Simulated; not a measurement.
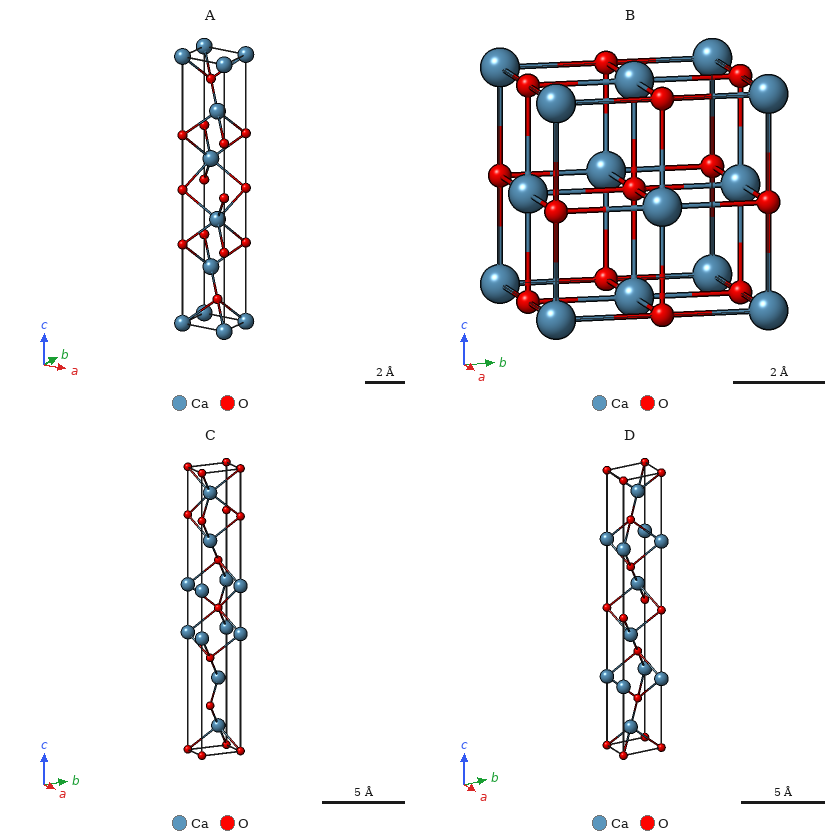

Four structures of CaO, each relaxed to rest (conventional cells in solid outline, small ones repeated, each panel with its own scale). Method: DFT PBE, scalar-relativistic, plane waves, PAW, without spin polarisation.

> Name the structure in each panel.

A: 10 atoms a cell on a primitive hexagonal lattice, P-3m1; B: rock salt (NaCl type), Fm-3m; C: 12 atoms a cell on a rhombohedral (trigonal R) lattice, R3m; D: 12 atoms a cell on a primitive hexagonal lattice, P6_3/mmc.

> Rank them by energy, lowest first.

B, then D (+45 meV/atom), A (+55 meV/atom) and C (+137 meV/atom), energies at zero smearing.

> Collect the results in a table.

| panel | structure | E − E(lowest) (meV/atom) | volume (Å³/atom) | gap (eV) |
| --- | --- | --- | --- | --- |
| B | Fm-3m | 0 | 14.1 | 3.66 |
| D | P6_3/mmc | 45 | 14.1 | 3.53 |
| A | P-3m1 | 55 | 14.1 | 3.47 |
| C | R3m | 137 | 14.2 | 3.70 |

Some of these may be structure types tried for this composition rather than known phases, and the most stable form need not be among them. Gaps are taken on the k-mesh, the band path or extra points of each run.

Wall times: PBE single point (8 atoms), 12 s; PBE cell relaxation (3 runs, 4 to 12 atoms), 91 s to 2.2 min each. They ran on one thread of various Arm Neoverse processors. Each time covers all that its run computed. The hosts were shared, and the program was a development build.
